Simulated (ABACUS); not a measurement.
# A series of single points on SnO

System: SnO (4 atoms in the cell).
Method: Kohn-Sham DFT of a periodic cell, PBE, PseudoDojo NC SR 0.4.1 PBE standard, no spin polarisation (ABACUS 3.10.1).

The 7 runs differ only in the geometry, by an even scaling of the cell at fixed fractional positions. The structure derives from a Materials Project entry.

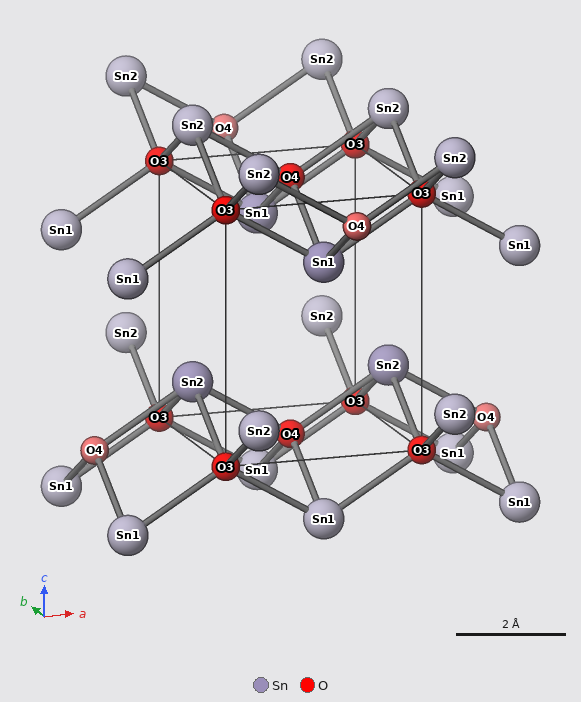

Figure 1. The structure of run 4 (ball-and-stick view of the cell of the calculation, seen slightly off an axis; neighbours outside the cell are drawn fainter; atoms are numbered from 1 in the order of the input).

### Input of run 4
```
INPUT_PARAMETERS
suffix              SnO
calculation         scf
basis_type          pw
pseudo_dir          ./
symmetry            1
dft_functional      pbe
ecutwfc             84
pseudo_rcut         10
nspin               1
nbands              24
ks_solver           dav
smearing_method     fd
smearing_sigma      0.00367493
scf_thr             1e-08
scf_nmax            100
mixing_type         broyden
mixing_beta         0.7
cal_force           1
cal_stress          1
kpar                4
```

### File STRU of run 4
```
ATOMIC_SPECIES
Sn 118.7100 Sn.upf
O 15.9990 O.upf

LATTICE_CONSTANT
1.8897261246

LATTICE_VECTORS
3.8136952200 0.0000000000 0.0000000000
0.0000000000 3.8136952200 0.0000000000
0.0000000000 0.0000000000 4.8869133000

ATOMIC_POSITIONS
Direct

Sn
0.0
2
0.5000000000 0.0000000000 0.7646261400 1 1 1
0.0000000000 0.5000000000 0.2353738600 1 1 1

O
0.0
2
0.0000000000 0.0000000000 0.0000000000 1 1 1
0.5000000000 0.5000000000 0.0000000000 1 1 1
```

### File KPT of run 4
```
K_POINTS
0
Gamma
7 7 6 0 0 0
```

Command:
```bash
OMP_NUM_THREADS=1 mpirun -np 4 abacus > log
```

Lattice vectors (Å) and fractional positions of run 4:
```
   3.813695    0.000000    0.000000
   0.000000    3.813695    0.000000
   0.000000    0.000000    4.886913
Sn  0.500000  0.000000  0.764626
Sn  0.000000  0.500000  0.235374
O   0.000000  0.000000  0.000000
O   0.500000  0.500000  0.000000
```

Run 6 differs from it as follows:
```diff
-3.8136952200 0.0000000000 0.0000000000
-0.0000000000 3.8136952200 0.0000000000
-0.0000000000 0.0000000000 4.8869133000
+3.8638811754 0.0000000000 0.0000000000
+0.0000000000 3.8638811754 0.0000000000
+0.0000000000 0.0000000000 4.9512221655
```

### Results, with one run withheld

| run | volume per atom (Å³) | free energy per atom, from the lowest run given (meV) | pressure (GPa) | gap on the mesh (eV) |
| --- | --- | --- | --- | --- |
| 1 | 16.703 | 58.99 | 11.26 | 0.14 |
| 2 | 17.058 | 36.93 | 8.62 | 0.22 |
| 3 | 17.414 | 20.44 | 6.24 | 0.30 |
| 4 | 17.769 | 8.97 | 4.09 | 0.37 |
| 5 | 18.125 | 2.04 | 2.15 | 0.44 |
| 6 | 18.480 | ? | ? | ? |
| 7 | 18.835 | 0.00 | −1.17 | 0.57 |

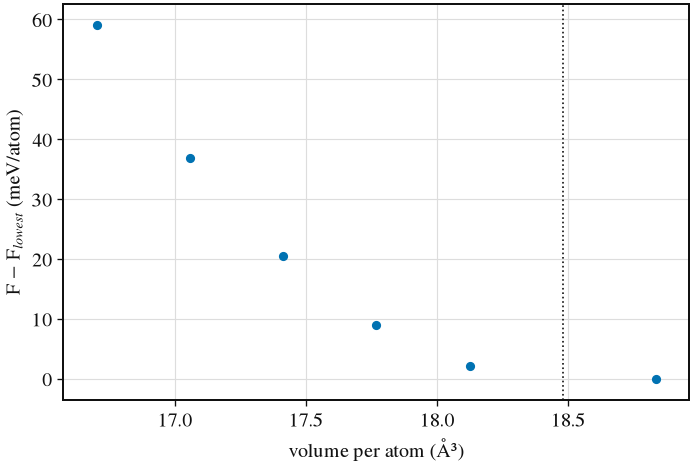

Figure 2. Free energy per atom of the runs given; the dotted line marks run 6.

What should run 6 give?

A cubic polynomial in V^(−2/3) (the Birch–Murnaghan form), fitted to the 6 runs given, misses them by at most 0.01 meV per atom. With x = V^(−2/3) − 0.14764 Å⁻², it reads F = 12.971 + 5520.7 x + 5.517e+05 x² + 7.8416e+05 x³ (meV per atom). At run 6 it gives −0.81 meV per atom, and the run itself gives −0.82. The slope of the fit gives a pressure −dF/dV of 0.43 GPa there, and the run prints 0.41 GPa. The fit has its minimum at 18.574 Å³ per atom, where V d²F/dV² gives 84.1 GPa. Cell shape and fractional positions are held, so this is the stiffness under even scaling; the relaxed bulk modulus wasn't computed and can be far lower in a crystal of layers, chains or molecules like this one. The gap on the mesh goes, without turning, from 0.14 eV in run 1 to 0.57 eV in run 7; run 6 has 0.51 eV. These are gaps of this functional on this mesh, which can miss the band edges; they aren't the measured gap.

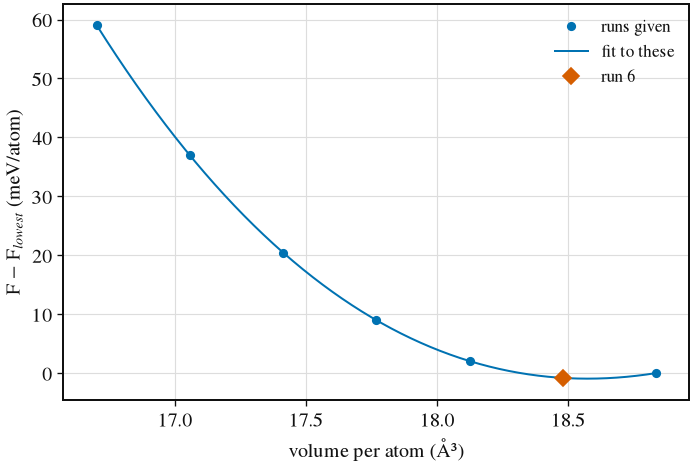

Figure 3. The fit and the withheld run.

### Some lines of the output (run 6)
```
[...]
                             Volume (A^3) = 73.9196
 E_Fermi        0.6578550252         8.9505768002
 E_Fermi        0.7631083849         10.3826222257
 E_Fermi        0.6969297470         9.4822156642
 E_Fermi        0.7018395436         9.5490168753
 E_Fermi        0.7032407762         9.5680816225
 E_Fermi        0.7026315120         9.5597921578
 E_Fermi        0.7029011652         9.5634609775
 E_KS(sigma->0) -381.4275699870      -5189.5883261170
 E_Fermi        0.7029356101         9.5639296244
 final etot is -5189.5883767 eV
 EFERMI = 9.5639296244 eV
 TOTAL-PRESSURE: 4.061192 KBAR
 !FINAL_ETOT_IS -5189.5883767307677772 eV
```

Run times: 7 timed runs behind this (PBE equation of state; inputs of 4 atoms) needed 14 to 16 s of wall time each (median 14 s), on 4 MPI ranks of Intel Xeon 6975P-C (Granite Rapids). The hosts were shared with other jobs.
